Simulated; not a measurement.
Input of the run:

```
crystal:
  lattice:
    - [-2.9643162528, 2.9643162528, 1.6163469659]
    - [2.9643162528, -2.9643162528, 1.6163469659]
    - [2.9643162528, 2.9643162528, -1.6163469659]
  atoms:
    - { symbol: Sn, position: [0.75, 0.25, 0.5] }
    - { symbol: Sn, position: [0.0, 0.0, 0.0] }
basis:
  ecutwfc: 420
kpoints:
  mp_grid: { grid: [14, 14, 14] }
  band_path:
    path:
      - [[0.0, 0.0, 0.0], [0.0, 0.0, 0.5], [-0.5, 0.5, 0.5], [0.0, 0.0, 0.0], [0.32432931, 0.32432931, -0.32432931]]
      - [[-0.32432931, 0.67567069, 0.32432931], [-0.5, 0.5, 0.5]]
      - [[0.0, 0.0, 0.5], [0.25, 0.25, 0.25], [0.0, 0.5, 0.0], [0.0, 0.0, 0.0]]
    npoints: 14
hamiltonian:
  xc: lda
scf:
  occupations: { method: gaussian, width: 0.1 }
  n_extra_bands: 6
output:
  forces: true
  stress: true
  eigenvalues: true
  populations: true
  dos: { projected: true, de: 0.02, nscf_kmesh: { grid: [21, 21, 21] } }
  bader: true
  write_density: true
  write_potential: true
  elf: true
  volumetric_format: npy
```

Run as:
```bash
dft run input.yaml --threads 1 --pin off --max-ram 2560MiB --backend cpu --events-out ev --progress --plain --runs-dir out
```

What will the band structure look like? The path is Γ–X–M–Γ–Z|Z0–M|X–P–N–Γ.

A metal: 4 bands cross the Fermi level along this path. Bands cross the Fermi level on every line of the path. At Γ the nearest levels lie 1.83 eV below and 3.17 eV above the Fermi level.

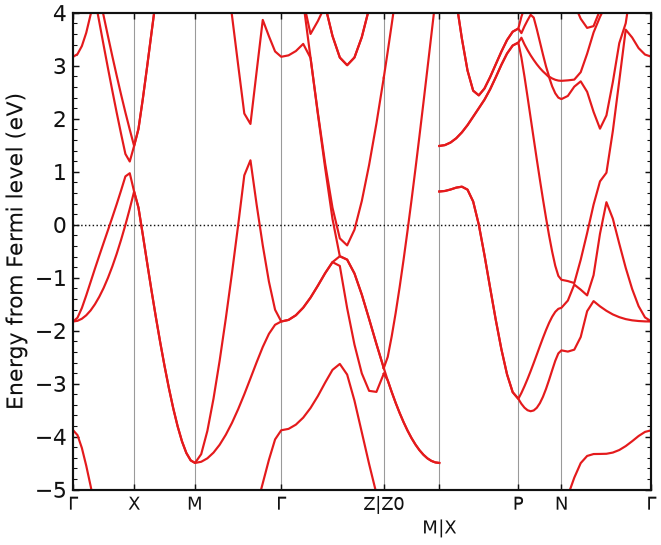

Band structure. Energies are counted from the Fermi level.

A run of the LDA single point behind this (2 atoms in its input) took 54 s on one thread of AMD EPYC 7R43 (Zen 3), with a peak memory of 0.75 GiB. The host was shared, and the program was a development build.
